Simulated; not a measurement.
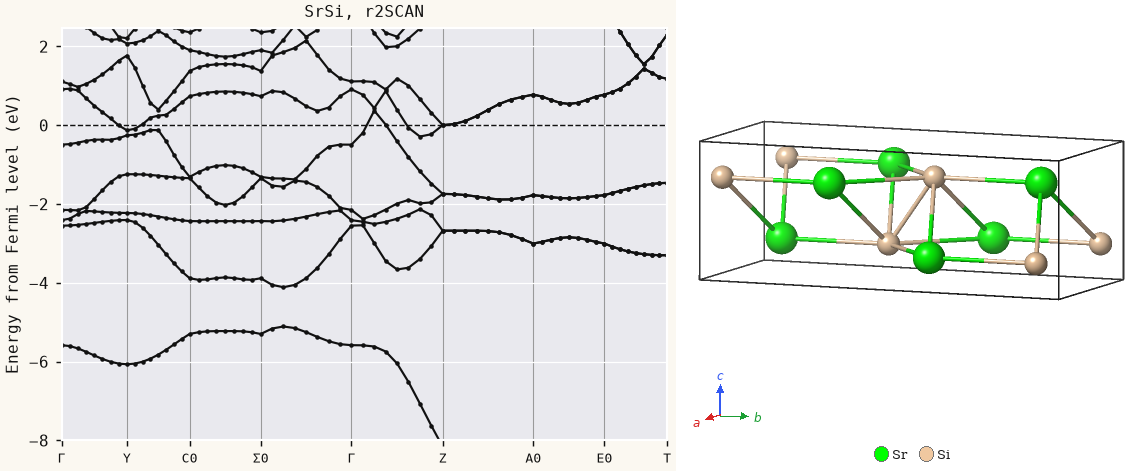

Band structure, beside the structure. Energies are counted from the Fermi level. The path runs straight from each named point to the next.

Structure: SrSi, space group Cmcm (No. 63), 4 atoms in the cell.

Method: DFT, r2SCAN, all-electron PAW with datasets made for the crystal, scalar-relativistic, no spin polarisation, 8×8×8 k mesh, 220 eV cutoff.

Metal, semiconductor or insulator?

A metal: bands cross the Fermi level along this path.

By band count a gap could open at this filling. What closes it?

The last band that the electron count would fill rises to 0.37 eV above the Fermi level between Γ and Z, leaving holes there, and the next band dips to 0.29 eV below it between Γ and Z, holding electrons: an overlap of 0.66 eV.

The run behind this (4 atoms in its input) took 52 s on one thread (processor not recorded). The program was a development build.
